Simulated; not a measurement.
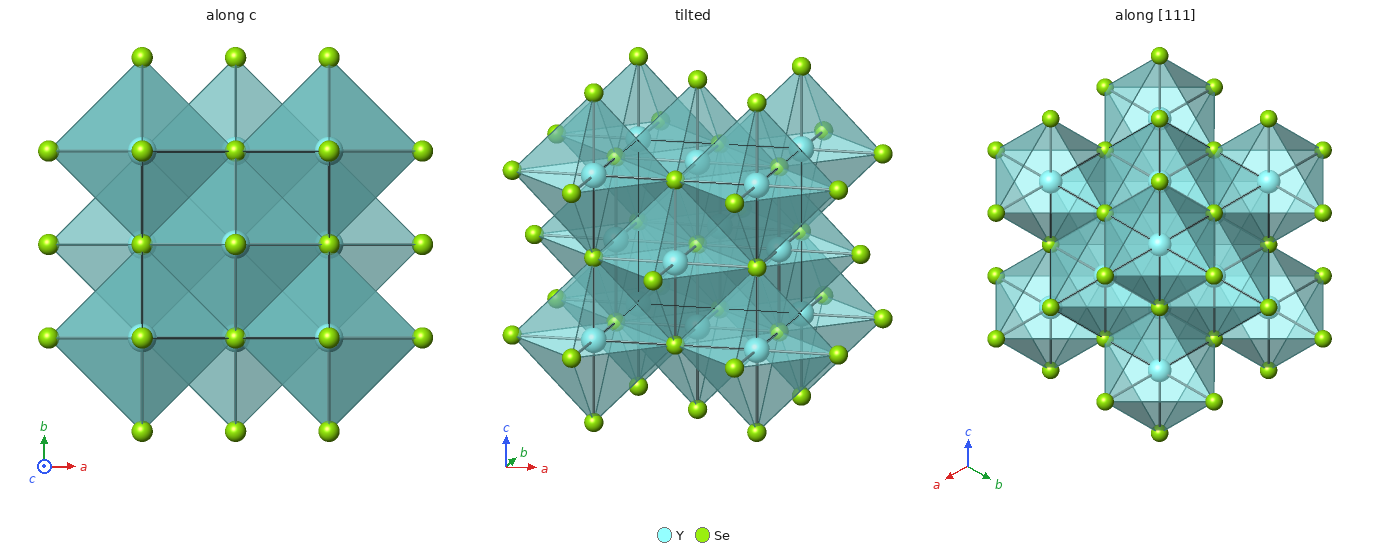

Polyhedral representation of a periodic structure, projected along the c axis, slightly off an axis and along [111]. Lines trace the edges of the conventional unit cell. Some neighbours outside the box are added.

Unit-cell dimensions: a = 6.034 Å, b = 6.034 Å, c = 6.034 Å, α = 90.00°, β = 90.00°, γ = 90.00°.

Sticks mark Se–Y up to 3.80 Å (cut-off distances).

The composition is YSe.

Which of the Bravais lattices applies?

Answer. Face-centred cubic.

Give the space group.

Answer. Fm-3m (No. 225), with Y on 4a and Se on 4b.

Give the prototype.

Answer. Rock salt (NaCl type).

What does the coordination shell of Y look like?

Answer. Each Y has six Se in an octahedral arrangement at about 3.0 Å.

Does the bonding give isolated units, chains, sheets or a framework?

Answer. The bonds build a three-dimensional framework.

The cell started as a structure as deposited in the Crystallography Open Database. The cell was then strained or its atoms displaced on purpose. The program was used for an electronic-structure calculation on it.

At this level of theory the cell isn't at rest (stretched, at -8 GPa), so its distances can differ from those at equilibrium, the more so the softer the solid.

Cost: the PBE single point behind this (2 atoms in its input) took 5.5 s on one thread (processor not recorded). The program was a development build.
